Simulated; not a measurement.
**Run report: Ti$_{5}$Si$_{3}$, single-point calculation**

System: Ti$_{5}$Si$_{3}$ (P6₃/mcm, 16 atoms in the cell).
Method: DFT PBEsol, scalar-relativistic, plane waves, PAW, no spin polarisation.

The structure derives from an entry of the Crystallography Open Database. Figures and captions count atoms from 1; the log counts them from 0 in places.

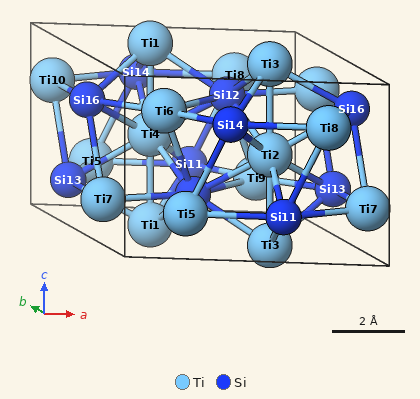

Figure 1. The input geometry (ball-and-stick view of the cell of the calculation, seen slightly off an axis; atoms are numbered from 1 in the order of the input). An atom can appear more than once, as a periodic image.

Input
```yaml
crystal:
  lattice:
    - [7.465, 0.0, 0.0]
    - [-3.7325, 6.4648796393, 0.0]
    - [0.0, 0.0, 5.162]
  atoms:
    - { symbol: Ti, position: [0.3333333333, 0.6666666667, 0.0] }
    - { symbol: Ti, position: [0.6666666667, 0.3333333333, 0.5] }
    - { symbol: Ti, position: [0.6666666667, 0.3333333333, 0.0] }
    - { symbol: Ti, position: [0.3333333333, 0.6666666667, 0.5] }
    - { symbol: Ti, position: [0.23, 0.0, 0.25] }
    - { symbol: Ti, position: [0.23, 0.23, 0.75] }
    - { symbol: Ti, position: [0.0, 0.23, 0.25] }
    - { symbol: Ti, position: [0.77, 0.0, 0.75] }
    - { symbol: Ti, position: [0.77, 0.77, 0.25] }
    - { symbol: Ti, position: [0.0, 0.77, 0.75] }
    - { symbol: Si, position: [0.6, 0.0, 0.25] }
    - { symbol: Si, position: [0.6, 0.6, 0.75] }
    - { symbol: Si, position: [0.0, 0.6, 0.25] }
    - { symbol: Si, position: [0.4, 0.0, 0.75] }
    - { symbol: Si, position: [0.4, 0.4, 0.25] }
    - { symbol: Si, position: [0.0, 0.4, 0.75] }
basis:
  ecutwfc: 420
kpoints:
  mp_grid: { grid: [3, 3, 4] }
hamiltonian:
  xc: pbesol
scf:
  occupations: { method: gaussian, width: 0.1 }
output:
  forces: true
  stress: true
  eigenvalues: true
```

Run on 4 threads of Intel Xeon @ 2.90GHz (Ice Lake), 64 GiB of memory available, shared host.

Command:
```bash
dft run input.yaml --threads 4 --pin off --max-ram 10240MiB --backend cpu --events-out ev --progress --plain --runs-dir out
```

Output
```
Engine: dft, x86_64-unknown-linux-gnu
Pseudopotentials: kind: paw
Pseudopotential: Ti, paw, valence charge 12, recommended cutoff 420 eV (normal), Ti.paw
Pseudopotential: Si, paw, valence charge 4, recommended cutoff 420 eV (normal), Si.paw
Functional definition: PBEsol
  exchange = pbesol_x
  correlation = pbesol_c
Crystal: 16 atoms, lattice volume = 249.120 Å³
Basis set: ecut = 420 eV, 4877 PW (Γ), exchange–correlation on 100×100×72 points (8 copies of the dense FFT grid, shifted against one another)
Bands: 88, of which v1, the nominal top of the filled ones, is band 72 counted from 1 (71 counted from 0)
Symmetry: 24 space group operations
Space group: P63/mcm (ITA 193), of the structure as read, at distance tolerance 6.3e-5 Å
k-points: 9 of 36
Non-local potential: Ti, projectors of the file, l = 0: 3, l = 1: 2, l = 2: 3, l = 3: 1
Non-local potential: Si, projectors of the file, l = 0: 2, l = 1: 2, l = 2: 2
PAW form: soft (Blöchl's): semilocal exchange-correlation on the pseudo side does not see the compensation charge
PAW frozen core: Ti, regenerated for the run's functional, and the local potential with it (the file was generated under x = pbe(κ = 0.804, μ = 0.2195149727645171), c = pbe(β = 0.06672455060314922))
PAW frozen core: Si, regenerated for the run's functional, and the local potential with it (the file was generated under x = pbe(κ = 0.804, μ = 0.2195149727645171), c = pbe(β = 0.06672455060314922))
PAW one-centre angular grid: Ti, 590 points (default); XC on 64 Gauss nodes
PAW one-centre angular grid: Si, 110 points (default); XC on 64 Gauss nodes
Initial density: superposition of atomic densities (neutral atoms: chi_scale 0, normalization atom), corrected by the library's trained network
Initial wavefunctions: pseudopotential atomic-orbital guess
Functional: x = pbesol(κ = 0.804, μ = 0.12345679012345678), c = pbesol(β = 0.046)
SCF iter   1: F=—  HF=-28480.603136 eV  |F-HF|=—  |Δ(HF+E_count)|=         —  Δρ=6.76e-3  dr2=1.89e-1  ethr=1.77e-3  ⟨swp⟩=5.8  Hψ=3127  notcnv=0
preconditioner: auto → Kerker (q_TF=auto, 2.490 Å⁻¹)  [metal: Δε(μ)=0.042 eV  Ē_g=4.243 eV  σ=0.100 eV  W_gap=0.23  n_scr=58 (ndim 8)  ℏωp=18.8 eV  f_vac=0.000  D(μ)=14.46/eV (n_scr^D=148)]
SCF iter   2: F=—  HF=-28480.582402 eV  |F-HF|=—  |Δ(HF+E_count)|=   2.07e-2  Δρ=3.10e-3  dr2=4.34e-2  ethr=1.32e-4  ⟨swp⟩=1.6  Hψ=937  notcnv=0  defer=18
SCF iter   3: F=—  HF=-28480.577745 eV  |F-HF|=—  |Δ(HF+E_count)|=   4.66e-3  Δρ=6.60e-4  dr2=1.46e-3  ethr=3.02e-5  ⟨swp⟩=2.0  Hψ=851  notcnv=0  defer=18
SCF iter   4: F=—  HF=-28480.577557 eV  |F-HF|=—  |Δ(HF+E_count)|=   1.88e-4  Δρ=2.09e-4  dr2=1.72e-4  ethr=1.01e-6  ⟨swp⟩=2.0  Hψ=921  notcnv=0  defer=18
SCF iter   5: F=—  HF=-28480.577509 eV  |F-HF|=—  |Δ(HF+E_count)|=   4.81e-5  Δρ=5.11e-5  dr2=1.55e-5  ethr=1.19e-7  ⟨swp⟩=2.0  Hψ=1023  notcnv=0  defer=18
SCF iter   6: F=—  HF=-28480.577309 eV  |F-HF|=—  |Δ(HF+E_count)|=   2.00e-4  Δρ=2.04e-5  dr2=1.30e-6  ethr=1.08e-8  ⟨swp⟩=2.1  Hψ=1001  notcnv=0  defer=18
SCF iter   7: F=-28480.577309 eV  HF=-28480.577309 eV  |F-HF|=5.01e-8  |Δ(HF+E_count)|=   3.61e-7  Δρ=4.18e-6  dr2=7.16e-8  ethr=6.94e-11  ⟨swp⟩=8.8  Hψ=3610  notcnv=0
SCF 1 converged in 7 iterations: F = -28480.577309 eV  dr2 = 7.16e-8
  greatest PAW one-centre occupation: 0.999 electrons in one spin orbital (limit 2), on the Ti atom at site 9 (counted from 0), in its partial waves of l = 0
```

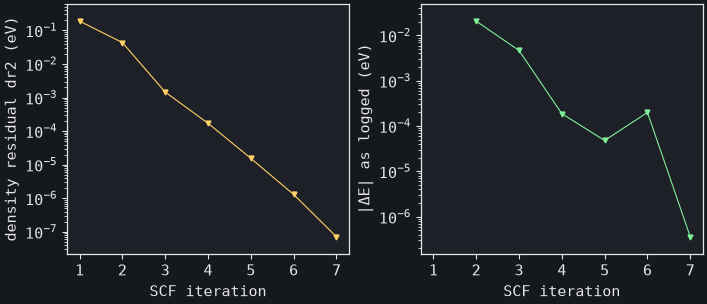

Figure 2. Convergence of the self-consistent field: density residual dr2 and size of the energy change against the SCF iteration. The residual falls at every step.

```
SCF converged after 7 iterations
Free energy (F): -28480.577309 eV
Harris-Foulkes:  -28480.577309 eV  (|F-HF|=5.01e-8)
Internal energy: -28480.494676 eV  (E = F + TS)
E sigma→0 (E₀):  -28480.535992 eV
Entropy (-TS):   -0.082633 eV (-5.165 meV/atom)
Fermi energy:    12.644787 eV
--- Per-component energies (eV) ---
  E_band       = -1473.727667
  E_kinetic    = 2975.746177
  E_local      = -9111.954594  (includes V_loc(G=0)·N_el)
  E_nonlocal   = 245.086875
  E_hartree    = 3822.896048
  E_xc         = -1306.353419
  E_vxc        = -1510.853813  (∫ρ·V_xc dr)
  E_paw        = -13217.456145  (= ΣΔE_a)
  E_vpaw       = -1717.553188  (= ΣTr[D̂ρ^β])
  E_aug_tail   = 0.001242  (compensation charges beyond the density's cutoff)
  E_ewald      = -11890.044067
  E_core_change = 1.583207  (= ΣΔE_core)
  E_smearing   = -0.082633  (= −TS)
  E_closure    = 0.000000  (closes the sum)
  Σ components = -28480.577309   (vs F -28480.577309, Δ=0.00e0)
--- Forces (eV/Å), atoms counted from 1 ---
  atom   1  Ti     0.00000000    -0.00000000     0.00000000
  atom   2  Ti    -0.00000000     0.00000000     0.00000000
  atom   3  Ti    -0.00000000     0.00000000    -0.00000000
  atom   4  Ti     0.00000000    -0.00000000    -0.00000000
  atom   5  Ti     1.17337149     0.00000000     0.00000000
  atom   6  Ti     0.58668575     1.01616952     0.00000000
  atom   7  Ti    -0.58668575     1.01616952     0.00000000
  atom   8  Ti    -1.17337149     0.00000000     0.00000000
  atom   9  Ti    -0.58668575    -1.01616952     0.00000000
  atom  10  Ti     0.58668575    -1.01616952     0.00000000
  atom  11  Si     0.18984921     0.00000000     0.00000000
  atom  12  Si     0.09492461     0.16441424     0.00000000
  atom  13  Si    -0.09492461     0.16441424     0.00000000
  atom  14  Si    -0.18984921    -0.00000000     0.00000000
  atom  15  Si    -0.09492461    -0.16441424     0.00000000
  atom  16  Si     0.09492461    -0.16441424     0.00000000
  max |Σ_I F_I| component: 2.78e-16 eV/Å
--- Stress (GPa, compression-positive) ---
       -4.646197      -0.000000       0.000000
        0.000000      -4.646197       0.000000
        0.000000       0.000000      -7.923979
  P = ⅓ Tr σ = -5.7388 GPa (-57.388 kbar)
--- Band table (eV; the first three rows and the last of 9) ---
  k-point 0: bands = ["-44.0053", "-43.9713", "-43.9713", "-43.9665", "-43.9524", "-43.9524", "-43.4462", "-43.4461", "-43.2900", "-43.2898", "-20.5142", "-20.5127", "-20.4688", "-20.4255", "-20.4255", "-20.3643", "-20.3643", "-20.3636", "-20.3636", "-20.2999", "-20.2999", "-20.2693", "-20.2639", "-20.2639", "-20.2544", "-20.2436", "-20.2405", "-20.2405", "-20.2350", "-20.1355", "-19.8807", "-19.8807", "-19.8768", "-19.8768", "-19.7548", "-19.7548", "-19.7507", "-19.7507", "-19.2247", "-19.2247", "2.4397", "4.2870", "4.2870", "5.7290", "5.7290", "6.1905", "7.5438", "8.1468", "8.8849", "8.9210", "8.9210", "9.4517", "9.4517", "9.5112", "9.5112", "10.4663", "10.4663", "10.9021", "10.9594", "11.0908", "11.0908", "11.3430", "11.3779", "11.3779", "11.4160", "11.4160", "11.5951", "11.6165", "11.6501", "12.1995", "12.1995", "12.2338", "12.5803", "12.5803", "12.7507", "13.1824", "13.1824", "13.2724", "13.6506", "13.7427", "13.7427", "14.3378", "14.3378", "14.3956", "14.3956", "14.7594", "14.7594", "14.7904"]
  k-point 1: bands = ["-43.9996", "-43.9722", "-43.9686", "-43.9686", "-43.9552", "-43.9552", "-43.4236", "-43.4235", "-43.3133", "-43.3130", "-20.5119", "-20.5088", "-20.4432", "-20.4432", "-20.4387", "-20.3930", "-20.3930", "-20.3337", "-20.3337", "-20.3088", "-20.3088", "-20.2873", "-20.2528", "-20.2528", "-20.2323", "-20.2231", "-20.2231", "-20.1989", "-20.0968", "-20.0751", "-19.8634", "-19.8634", "-19.8594", "-19.8594", "-19.7742", "-19.7742", "-19.7699", "-19.7699", "-19.3807", "-19.3800", "2.7825", "4.5115", "4.5115", "5.1382", "5.6238", "5.6238", "7.9187", "8.2040", "8.2040", "9.0991", "9.1612", "9.1612", "9.2120", "10.2626", "10.4554", "10.4554", "10.5379", "10.5379", "10.7599", "10.8751", "11.1218", "11.1218", "11.2843", "11.3314", "11.3314", "11.5304", "11.5304", "11.8782", "11.9260", "11.9260", "12.5997", "12.6836", "12.6863", "12.8985", "12.8991", "12.8991", "13.1829", "13.1829", "13.7726", "13.7726", "14.2733", "14.2733", "14.2749", "14.2749", "14.2829", "14.6156", "14.6156", "14.7924"]
  k-point 2: bands = ["-43.9859", "-43.9859", "-43.9619", "-43.9619", "-43.9619", "-43.9619", "-43.3688", "-43.3688", "-43.3686", "-43.3686", "-20.5079", "-20.5079", "-20.4358", "-20.4358", "-20.4358", "-20.4358", "-20.3649", "-20.3649", "-20.3142", "-20.3142", "-20.3142", "-20.3142", "-20.2258", "-20.2258", "-20.2258", "-20.2258", "-20.2062", "-20.2062", "-19.8202", "-19.8202", "-19.8202", "-19.8202", "-19.8152", "-19.8152", "-19.8152", "-19.8152", "-19.7465", "-19.7465", "-19.7434", "-19.7434", "3.7474", "3.7474", "5.0934", "5.0934", "5.0934", "5.0934", "8.3855", "8.3855", "8.3855", "8.3855", "8.9154", "8.9154", "9.9015", "9.9015", "10.3651", "10.3651", "10.7478", "10.7478", "10.7478", "10.7478", "11.3177", "11.3177", "11.3177", "11.3177", "11.6191", "11.6191", "11.7431", "11.7431", "11.7431", "11.7431", "12.9645", "12.9645", "13.1018", "13.1018", "13.1018", "13.1018", "13.1760", "13.1760", "14.0568", "14.0568", "14.0568", "14.0568", "14.2776", "14.2776", "14.2776", "14.2776", "14.6122", "14.6122"]
  k-point 8: bands = ["-43.9857", "-43.9857", "-43.9620", "-43.9620", "-43.9620", "-43.9620", "-43.3687", "-43.3687", "-43.3687", "-43.3687", "-20.5089", "-20.5089", "-20.4297", "-20.4297", "-20.4297", "-20.4297", "-20.3686", "-20.3686", "-20.3156", "-20.3156", "-20.3156", "-20.3156", "-20.2275", "-20.2275", "-20.2275", "-20.2275", "-20.2103", "-20.2103", "-19.8213", "-19.8213", "-19.8171", "-19.8171", "-19.8171", "-19.8171", "-19.8130", "-19.8130", "-19.7447", "-19.7447", "-19.7447", "-19.7447", "4.4378", "4.4378", "4.4378", "4.4378", "4.7703", "4.7703", "8.1702", "8.1702", "8.8666", "8.8666", "8.8666", "8.8666", "10.2947", "10.2947", "10.2947", "10.2947", "10.4795", "10.4795", "11.1611", "11.1611", "11.2056", "11.2056", "11.2056", "11.2056", "11.8345", "11.8345", "12.2548", "12.2548", "12.2548", "12.2548", "12.6607", "12.6607", "12.9769", "12.9769", "12.9769", "12.9769", "13.2325", "13.2325", "13.4109", "13.4109", "14.0115", "14.0115", "14.0115", "14.0115", "14.0652", "14.0652", "14.2316", "14.2316"]
```

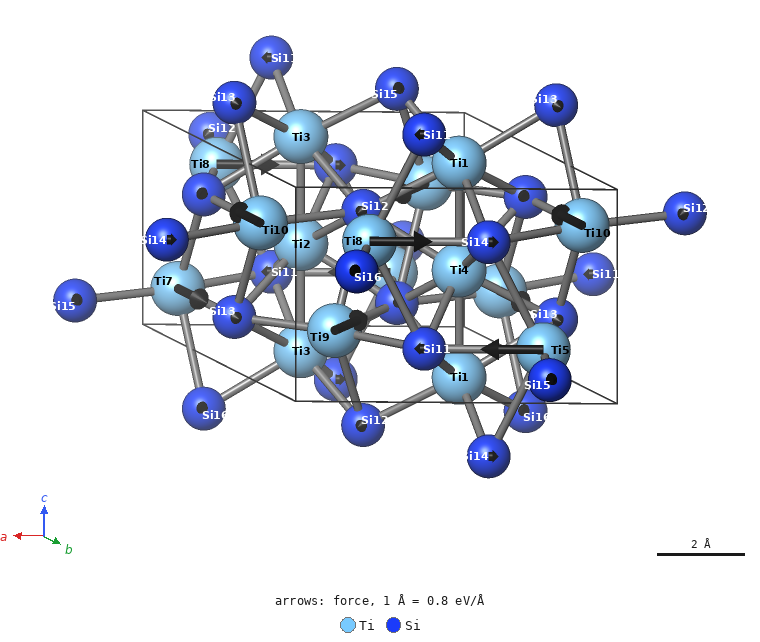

Figure 3. Forces on the atoms as black arrows (ball-and-stick view of the cell of the calculation, seen at an oblique angle; bonded neighbours outside the cell are drawn too; atoms are numbered from 1 in the order of the input). The largest act on Ti5, Ti6, Ti7, Ti8, Ti9, Ti10 (1.17 eV/Å). The geometry is not a stationary point of this energy.

Summary

| quantity | value |
| --- | --- |
| outcome | converged |
| space group (tolerance 0.01 Å) | P6₃/mcm (193) |
| electrons treated | 144 |
| free energy | −28480.5773 eV |
| Fermi energy | 12.645 eV |
| gap on the k-point mesh | none (metallic) |
| pressure | −5.74 GPa |
| largest force (length of the vector) | 1.173 eV/Å |
| wall time | 3.3 s (CPU time 12 s) |
| peak memory | 0.97 GiB |

The cell is under a tension of 5.7 GPa at this level, so it is not at its volume of zero pressure.
